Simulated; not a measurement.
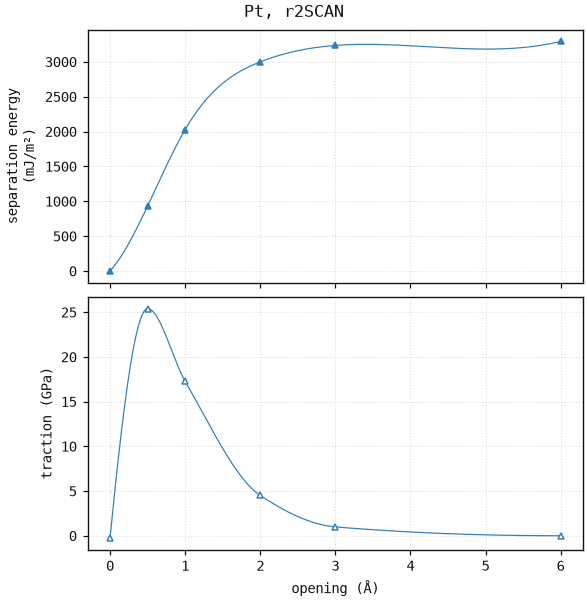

Plotted: separation energy and traction against opening for Pt, space group Im-3m (No. 229).

Cell as given: a = 2.718 Å, b = 2.718 Å, c = 8.878 Å, α = 90.00°, β = 90.00°, γ = 109.47°; 4 atoms.

Computed with an electronic-structure code: rigid opening of a crystal across a plane by lengthening cell vector c along the normal, one cut a cell, unrelaxed, by plane-wave density functional theory with PAW datasets, free energies less that of the undisturbed cell; scalar-relativistic. Level: r2SCAN, no spin polarisation.

- wave cutoff: 500 eV
- k mesh: 23×23×7
- occupations: Gaussian
- smearing width: 0.15 eV
- k shift: (0, 0, 0) (mesh steps)
- start: relaxed
- height of the cut: 0 (fraction of cell vector c)

Tabulate the plotted points.

```tsv
opening (Å)	separation energy (mJ/m²)	traction (GPa)
0.0	0.0	-0.26
0.5	931.1	25.42
1.0	2028.5	17.28
2.0	2999.2	4.51
3.0	3234.8	0.99
6.0	3291.8	0.00
```

Time and hardware: 6 of the runs behind this (r2SCAN single point; inputs of 4 atoms) took 27 to 47 s of wall time each (median 30 s), on 2 threads of AMD EPYC 9R45 (Zen 5). The hosts were shared, so the times are rough. The program was a development build.
